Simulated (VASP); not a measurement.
Optical-spectrum calculation of Cd (part 3 of 3)

Continued. System: Cd (P-1, 1 atom in the cell). Method: Kohn-Sham DFT of a periodic cell, TPSS with D3, VASP PAW PBE potentials, recommended, no spin polarisation (VASP 6.6.1); cutoff 520 eV, 10×10×10 k-mesh, methfessel-paxton of 0.1 eV. The structure derives from a Materials Project entry. It belongs to a series of runs on one base structure; here: cell strained at random at fixed volume.

Geometry of the input (Å; fractional positions):
```
-1.8219  1.8458  1.7343
1.7851  -1.8298  1.6815
1.8286  1.8365  -1.7183
Cd 0.0000  0.0000  0.0000
```

Parts of OUTCAR, continued:
```
  frequency dependent IMAGINARY DIELECTRIC FUNCTION (independent particle, no local field effects) current-current
     E(ev)      X         Y         Z        XY        YZ        ZX
  --------------------------------------------------------------------------------------------------------------
     0.00000  -203.30009  -213.99287    -0.92343    72.05083    -2.90937     6.42188
     0.81157    68.44332     0.38083   101.97907    -1.91013    -2.08344    51.23839
     1.62315     0.12622     0.60177     0.21760     0.05383    -0.10167     0.12100
     2.43472     3.04316     2.07566     1.30100     0.54396     0.01446     0.47362
     3.24629     0.77076     0.51720     2.36366    -0.02591    -0.15338     0.56974
     4.05787     0.01260     0.06007     0.09278    -0.00460     0.00843     0.01924
     4.86944     0.31245     0.12307     0.19807     0.02563     0.00859     0.10706
     5.68102     0.15780     0.22156     0.23812    -0.03475     0.02375    -0.02562
     6.49259     0.04192     0.05949     0.01354     0.00926    -0.00006     0.00309
     7.30416     0.12179     0.08006     0.11302     0.01694    -0.00987     0.04163
     8.11574     0.10196     0.10354     0.06807     0.00641     0.01215    -0.02057
     8.92731     0.36592     0.68641     0.76793     0.01327    -0.01766     0.08150
     9.73888     1.30192     1.43125     1.40164    -0.02722    -0.07610     0.10887
    10.55046     1.28116     1.46491     0.98503    -0.03893     0.00359     0.13818
    11.36203     0.85079     0.64350     1.32360    -0.03619    -0.00008     0.02503
    12.17360     1.09913     0.98166     0.84193    -0.03930    -0.09431     0.00604
    12.98518     0.73125     0.69681     0.78299    -0.04686     0.05631    -0.07800
    13.79675     0.59616     0.68827     0.67939    -0.02490    -0.00358    -0.14485
    14.60832     0.80338     1.03020     0.63675     0.05019    -0.04588     0.03864
    15.41990     0.67436     0.55502     0.73186     0.01193    -0.07988    -0.02449
    16.23147     0.56036     0.35503     0.47850     0.01685     0.01618    -0.08221
    17.04305     0.41595     0.38660     0.49769     0.05100    -0.00911    -0.01919
    17.85462     0.75875     0.88854     0.94402    -0.06180    -0.01337     0.02230
    18.66619     0.99247     0.89174     0.65273     0.00937     0.03055    -0.06225
    19.47777     0.53811     0.69981     0.68593    -0.02749     0.02597    -0.01614
    20.28934     0.53956     0.53184     0.41975    -0.08141     0.00132     0.01490
    21.10091     0.25223     0.23499     0.30530     0.01508    -0.00712    -0.03308
    21.91249     0.45991     0.39842     0.40285     0.04559     0.02392     0.02864
    22.72406     0.34782     0.33871     0.43515    -0.00288    -0.01104     0.00632
    23.53563     0.48663     0.40673     0.49044     0.02193     0.01599    -0.01118
    24.34721     0.69509     0.57340     0.66727     0.00794     0.00582    -0.02342
    25.15878     0.48082     0.46937     0.55312    -0.00776    -0.00431     0.05629
    25.97035     0.59847     0.58460     0.55524     0.03018     0.02354    -0.01991
    26.78193     0.49819     0.49135     0.54108    -0.03108    -0.02391     0.01627
    27.59350     0.50560     0.41072     0.41893    -0.00047    -0.01252     0.00695
    28.40508     0.43690     0.46819     0.45209     0.02132    -0.00472    -0.00466
    29.21665     0.50140     0.47083     0.56165    -0.00411     0.02307     0.01170
    30.02822     0.39968     0.48383     0.33457     0.01948    -0.00631     0.01071
    30.83980     0.47787     0.55383     0.48989    -0.01136     0.00474    -0.00576
    31.65137     0.51985     0.55770     0.60341     0.02180    -0.00807    -0.00542
    32.46294     0.40186     0.47318     0.42260    -0.01020    -0.01924    -0.00015
    33.27452     0.44263     0.46188     0.35614     0.00252     0.00931     0.00632
    34.08609     0.44317     0.42106     0.37691    -0.00918    -0.00499     0.00430
    34.89766     0.35685     0.32684     0.30946     0.00359     0.01242    -0.00013
    35.70924     0.39552     0.33391     0.44646    -0.00238    -0.00868     0.02385
    36.52081     0.37579     0.34291     0.33839     0.00087    -0.02007     0.00513
    37.33239     0.39032     0.38613     0.32759    -0.00696     0.00444     0.00746
    38.14396     0.44171     0.46353     0.38526    -0.01648    -0.01639    -0.00157
    38.95553     0.45231     0.39722     0.34393     0.01420     0.00907    -0.01300
    39.76711     0.35635     0.31033     0.46873    -0.03134     0.00072     0.01741
    40.57868     0.45163     0.48294     0.54592     0.00098    -0.01728     0.01768
    41.39025     0.45042     0.28828     0.44241     0.00702    -0.02561     0.00842
    42.20183     0.29635     0.33559     0.28566    -0.01137     0.00455     0.02346
    43.01340     0.27924     0.33075     0.36988     0.00040    -0.00089     0.00723
    43.82497     0.35477     0.34538     0.34487     0.00266    -0.02749     0.00320
    44.63655     0.30432     0.37507     0.34656    -0.00064    -0.00144    -0.00710
    45.44812     0.29943     0.24926     0.24870    -0.00537     0.00773     0.00514
    46.25969     0.34758     0.36846     0.30806    -0.00296     0.00092    -0.01524
    47.07127     0.29515     0.35406     0.28243     0.01604    -0.01500     0.00117
    47.88284     0.32300     0.32118     0.25193    -0.02019     0.00461    -0.00926
    48.69442     0.28934     0.25659     0.24175     0.00529     0.00311    -0.00129
    49.50599     0.32263     0.29104     0.33401     0.01842     0.00300     0.00108
    50.31756     0.29055     0.29982     0.31751    -0.01190     0.00355    -0.02065
    51.12914     0.35849     0.35686     0.37690     0.00101     0.01902     0.01194
    51.94071     0.32023     0.35211     0.37174     0.00430     0.01068    -0.00115
    52.75228     0.32074     0.38233     0.44026    -0.00728    -0.01197     0.04283
    53.56386     0.27050     0.34468     0.34366    -0.02040    -0.01552    -0.00292
    54.37543     0.35704     0.36463     0.34804    -0.00864     0.01646     0.00889
    55.18700     0.48036     0.36296     0.38481     0.03457     0.01136     0.00448
    55.99858     0.32892     0.29662     0.35068    -0.01488     0.02451    -0.01926
    56.81015     0.48734     0.45330     0.40721    -0.03495    -0.00674     0.02273
    57.62173     0.38203     0.46897     0.35516     0.01240    -0.00510     0.02009
    58.43330     0.41717     0.43598     0.41680     0.00051    -0.03627    -0.00407
    59.24487     0.67304     0.51637     0.67843    -0.02598    -0.01819     0.04333
    60.05645     0.79897     0.77475     0.75021    -0.03920     0.01843    -0.04843
    60.86802     0.41226     0.43870     0.38077     0.03936     0.01655    -0.03266
    61.67959     0.12999     0.12119     0.06711    -0.01230    -0.00571     0.00647
    62.49117     0.03428     0.05792     0.01660     0.00279     0.00286    -0.00386
    63.30274     0.00095     0.00017     0.00084    -0.00037    -0.00032    -0.00027
    64.11431     0.00262     0.00278     0.00016     0.00091    -0.00045    -0.00048
    64.92589    -0.00000    -0.00000    -0.00000     0.00001     0.00003    -0.00001
    65.73746    -0.00001    -0.00001    -0.00000    -0.00001     0.00001    -0.00002
    66.54903     0.00015     0.00027     0.00004     0.00022     0.00023     0.00014
    67.36061    -0.00014    -0.00013    -0.00000    -0.00019    -0.00002     0.00003
    68.17218    -0.00000    -0.00000    -0.00000    -0.00001    -0.00000     0.00001
    68.98376    -0.00000    -0.00000    -0.00000    -0.00001    -0.00000     0.00001
    69.79533    -0.00000    -0.00000    -0.00000    -0.00001    -0.00000     0.00001
    70.60690    -0.00000    -0.00000    -0.00000    -0.00001    -0.00000     0.00001
    71.41848    -0.00000    -0.00000    -0.00000    -0.00001    -0.00000     0.00001
    72.23005    -0.00000    -0.00000    -0.00000    -0.00001    -0.00000     0.00001
    73.04162    -0.00000    -0.00000    -0.00000    -0.00000    -0.00000     0.00001
    73.85320    -0.00000    -0.00000    -0.00000    -0.00000    -0.00000     0.00000
    74.66477    -0.00000    -0.00000    -0.00000    -0.00000    -0.00000     0.00000
    75.47634    -0.00000    -0.00000    -0.00000    -0.00000    -0.00000     0.00000
    76.28792    -0.00000    -0.00000    -0.00000    -0.00000    -0.00000     0.00000
    77.09949    -0.00000    -0.00000    -0.00000    -0.00000    -0.00000     0.00000
    77.91106    -0.00000    -0.00000    -0.00000    -0.00000    -0.00000     0.00000
    78.72264    -0.00000    -0.00000    -0.00000    -0.00000    -0.00000     0.00000
    79.53421    -0.00000    -0.00000    -0.00000    -0.00000    -0.00000     0.00000
    80.34579    -0.00000    -0.00000    -0.00000    -0.00000    -0.00000     0.00000

  frequency dependent      REAL DIELECTRIC FUNCTION (independent particle, no local field effects) current-current
     E(ev)        X           Y           Z          XY          YZ          ZX
  --------------------------------------------------------------------------------------------------------------
     0.00000    84.58619    84.63935    27.17940   -32.30177    -4.05730     9.80995
     0.81157   -21.49977     2.02032   -22.17624    -2.27511    -0.52910   -14.48457
     1.62315    -1.16471     1.78824    -4.66646    -0.34039     0.39442    -3.53208
     2.43472     0.91002     2.04166    -0.01670    -0.22078     0.32729    -1.22934
     3.24629    -0.09332     0.49480    -0.75275    -0.12847    -0.01949    -0.62310
     4.05787     0.97890     1.32414     0.38041    -0.07442     0.04789    -0.49514
     4.86944     1.25537     1.69203     0.97170    -0.01695     0.03602    -0.46339
     5.68102     1.29750     1.50630     1.17037    -0.05043    -0.02504    -0.21023
     6.49259     1.54636     1.68031     1.36330    -0.02533     0.02144    -0.16726
     7.30416     1.80942     1.94656     1.68689    -0.01096     0.01675    -0.16029
     8.11574     2.03608     2.13898     1.95984    -0.01589     0.00144    -0.10722
     8.92731     2.09424     2.21484     1.85664    -0.00099     0.04232    -0.09751
     9.73888     2.00988     2.04749     1.96667     0.03512     0.04322    -0.21353
    10.55046     1.86613     1.62939     1.51388    -0.05712     0.00318    -0.05376
    11.36203     1.72475     1.60608     1.35633    -0.01623    -0.01222    -0.05106
    12.17360     1.64916     1.88763     1.58239    -0.04432    -0.00306    -0.01145
    12.98518     1.28863     1.38158     1.12173     0.01338    -0.00165    -0.00387
    13.79675     1.16813     1.17803     1.21642    -0.06111    -0.01972    -0.00465
    14.60832     1.47184     1.57094     1.35949    -0.03756    -0.02636    -0.01725
    15.41990     1.30436     1.37243     1.44213    -0.01249    -0.00820     0.00753
    16.23147     1.25322     1.22846     1.18607     0.01869    -0.04706    -0.00293
    17.04305     1.43610     1.36219     1.60543     0.01021    -0.01717    -0.05808
    17.85462     1.20345     1.27218     1.19570     0.03546     0.07275    -0.04517
    18.66619     1.08243     1.14479     0.86091     0.04990    -0.03922    -0.04525
    19.47777     0.97415     0.94871     0.90423     0.00053     0.02659    -0.02204
    20.28934     0.87638     0.89410     0.88790     0.00703     0.01419    -0.04686
    21.10091     0.98383     0.91965     1.01955    -0.01493    -0.02656     0.00727
    21.91249     1.16737     1.20137     1.19419     0.00306    -0.00260    -0.02537
    22.72406     1.14492     1.16310     1.23426    -0.01106    -0.00265    -0.00177
    23.53563     1.26623     1.20700     1.29775    -0.00510     0.02820     0.02520
    24.34721     1.25237     1.14682     1.20501     0.01232    -0.01840    -0.04794
    25.15878     1.10849     1.13366     1.01735     0.01649     0.00232    -0.01784
    25.97035     1.11630     1.08370     1.04804    -0.01091     0.01119    -0.01545
    26.78193     1.05198     1.09590     1.02233    -0.01872    -0.01316     0.01991
    27.59350     1.03427     1.05726     1.07553    -0.00814     0.01551    -0.01279
    28.40508     1.17471     1.11381     1.10404     0.01337     0.01709    -0.02179
    29.21665     0.96016     1.07345     1.06417    -0.02392     0.00607     0.01478
    30.02822     1.04283     1.01037     1.01176     0.00348     0.00739    -0.00935
    30.83980     1.01098     1.01418     1.03969     0.03377     0.01430    -0.05039
    31.65137     0.91042     0.99045     0.88486     0.01434    -0.00255    -0.01602
    32.46294     1.03200     0.99280     0.91401     0.01016    -0.00637     0.01654
    33.27452     0.94850     0.92635     0.95004     0.01089     0.01322    -0.00738
    34.08609     0.96584     0.92146     0.93711    -0.01953     0.01584    -0.00515
    34.89766     0.94061     0.98562     0.96858    -0.00885     0.00491    -0.02402
    35.70924     0.99982     0.98651     0.97480    -0.00253     0.02080    -0.01182
    36.52081     0.96291     1.00182     0.99528    -0.00739     0.00245     0.00682
    37.33239     1.03600     1.01285     1.03669    -0.00443     0.01404     0.00716
    38.14396     0.98871     1.03824     1.00286     0.00523     0.01900    -0.02650
    38.95553     0.98717     0.93001     1.00894     0.01401     0.01932     0.01495
    39.76711     0.92715     0.96485     1.06490    -0.00337    -0.00965    -0.01422
    40.57868     1.00796     0.92037     0.94022     0.01106     0.01294    -0.02151
    41.39025     0.85159     0.89710     0.83817    -0.03119    -0.00153    -0.00253
    42.20183     0.91412     0.86507     0.83062    -0.00956    -0.00658     0.00785
    43.01340     0.92973     0.97143     0.92266    -0.00794    -0.01177    -0.00195
    43.82497     0.89438     0.94422     0.84881     0.00908     0.00243    -0.04321
    44.63655     0.90438     0.93635     0.87196    -0.03999    -0.00370    -0.03394
    45.44812     0.89926     0.90686     0.89500    -0.00514    -0.00756     0.00249
    46.25969     0.91535     0.95505     0.85609     0.01709    -0.01496     0.01485
    47.07127     0.88614     0.90410     0.90797    -0.02104    -0.00760    -0.00292
    47.88284     0.89879     0.86358     0.94982    -0.00871    -0.00507    -0.01558
    48.69442     0.94967     0.94496     0.96194     0.00575    -0.00575     0.01105
    49.50599     0.95113     0.92633     0.98782    -0.00468     0.00337     0.00936
    50.31756     0.93260     0.92655     0.97015    -0.00092    -0.01155     0.01922
    51.12914     0.91090     0.92741     0.93942     0.00920    -0.00828     0.02742
    51.94071     0.87945     0.93510     0.93439    -0.00692     0.00221    -0.01566
    52.75228     0.85583     0.88729     0.80113     0.00506    -0.00775     0.01620
    53.56386     0.91616     0.88887     0.82748    -0.01283    -0.00401    -0.02013
    54.37543     0.98518     0.97550     0.87242    -0.00590     0.01183    -0.02911
    55.18700     0.86078     0.86562     0.87351    -0.00248    -0.00946     0.00287
    55.99858     0.90271     0.91530     0.86701     0.00490    -0.01199    -0.00733
    56.81015     0.94426     0.96577     0.89816    -0.03541     0.00085     0.01898
    57.62173     0.89913     0.89363     0.90459    -0.01190     0.00000     0.00471
    58.43330     0.84564     0.86020     0.89748     0.00074     0.00824     0.00974
    59.24487     0.85326     0.82104     0.81992    -0.00314     0.02724     0.02261
    60.05645     0.40871     0.43719     0.39237    -0.00808     0.05886    -0.06610
    60.86802     0.23098     0.19344     0.21609     0.00448    -0.01066     0.00677
    61.67959     0.32576     0.33872     0.36281    -0.00275    -0.00550     0.01526
    62.49117     0.48421     0.49440     0.50488     0.00218    -0.00163     0.00450
    63.30274     0.57049     0.57334     0.58927     0.00122    -0.00099    -0.00003
    64.11431     0.63178     0.63276     0.64244     0.00142     0.00090    -0.00065
    64.92589     0.67207     0.67305     0.68030     0.00012     0.00013    -0.00099
    65.73746     0.70239     0.70449     0.70824     0.00027     0.00019    -0.00071
    66.54903     0.72576     0.72619     0.73100    -0.00058    -0.00019    -0.00126
    67.36061     0.74467     0.74592     0.74999     0.00077     0.00025    -0.00125
    68.17218     0.76201     0.76322     0.76595     0.00017     0.00022    -0.00122
    68.98376     0.77638     0.77757     0.77973     0.00010     0.00023    -0.00124
    69.79533     0.78889     0.79006     0.79179     0.00007     0.00023    -0.00125
    70.60690     0.79995     0.80109     0.80249     0.00005     0.00024    -0.00126
    71.41848     0.80982     0.81094     0.81208     0.00003     0.00023    -0.00125
    72.23005     0.81872     0.81981     0.82072     0.00002     0.00023    -0.00124
    73.04162     0.82679     0.82785     0.82859     0.00001     0.00023    -0.00123
    73.85320     0.83416     0.83519     0.83578    -0.00000     0.00022    -0.00122
    74.66477     0.84092     0.84193     0.84238    -0.00001     0.00022    -0.00121
    75.47634     0.84716     0.84814     0.84848    -0.00002     0.00022    -0.00119
    76.28792     0.85293     0.85390     0.85414    -0.00002     0.00021    -0.00117
    77.09949     0.85830     0.85924     0.85940    -0.00003     0.00021    -0.00116
    77.91106     0.86330     0.86422     0.86431    -0.00003     0.00020    -0.00114
    78.72264     0.86798     0.86888     0.86890    -0.00004     0.00020    -0.00112
    79.53421     0.87237     0.87325     0.87321    -0.00004     0.00019    -0.00110
    80.34579     0.87649     0.87735     0.87727    -0.00004     0.00019    -0.00109
```

CONTCAR:
```
Cd
   1.00000000000000
    -1.8218859999999999    1.8458429999999999    1.7343010000000001
     1.7851109999999999   -1.8297980000000000    1.6814810000000000
     1.8285940000000001    1.8365060000000000   -1.7182560000000000
  Cd
     1
Direct
     0.0000000000000000    0.0000000000000000    0.0000000000000000

  0.00000000E+00  0.00000000E+00  0.00000000E+00
```

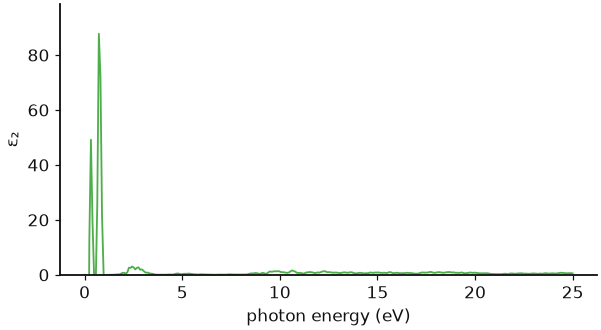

**Figure 1.** Imaginary part of the dielectric function (first component that the program prints). The highest peak, 87.7, lies at 0.73 eV.

The VASP run behind this took 7.2 min (wall time) on one MPI rank of Intel Xeon 6975P-C (Granite Rapids). Launch command: `mpirun -np 1 vasp_std > vasp.out`. The host was shared, so the time is rough.
